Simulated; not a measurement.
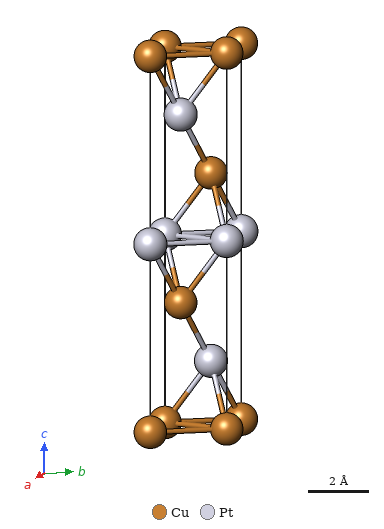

The crystal in a ball-and-stick representation, seen slightly off an axis. The lines enclose the conventional unit cell; boundary atoms appear with their images.

Cell parameters: a = 2.725 Å, b = 2.725 Å, c = 12.733 Å, α = 90.00°, β = 90.00°, γ = 120.00°.

What ratio of elements does the structure have?

Answer. CuPt. The cell holds 3 Cu, 3 Pt, counting shared atoms by their share.

Identify the Bravais lattice.

Answer. Rhombohedral (trigonal R) lattice; the crystal system is trigonal.

Give the space group.

Answer. R-3m (No. 166), with Cu on 3a and Pt on 3b.

What kind of network do the bonds form?

Answer. The bonds build a three-dimensional framework.

The structure was taken from a structure listed in the Materials Project. Earlier steps of the study may have refined or changed the cell and positions. An electronic-structure calculation with the program was run on it.

At this level of theory the cell isn't at rest (stretched, at -6 GPa), so its distances can differ from those at equilibrium, the more so the softer the solid.

Cost: the run behind this (2 atoms in its input) needed 24 s of wall time on one thread of Intel Xeon Platinum 8259CL (Skylake/Cascade Lake), with a peak memory of 0.59 GiB. The host was shared with other jobs. The program was a development build.
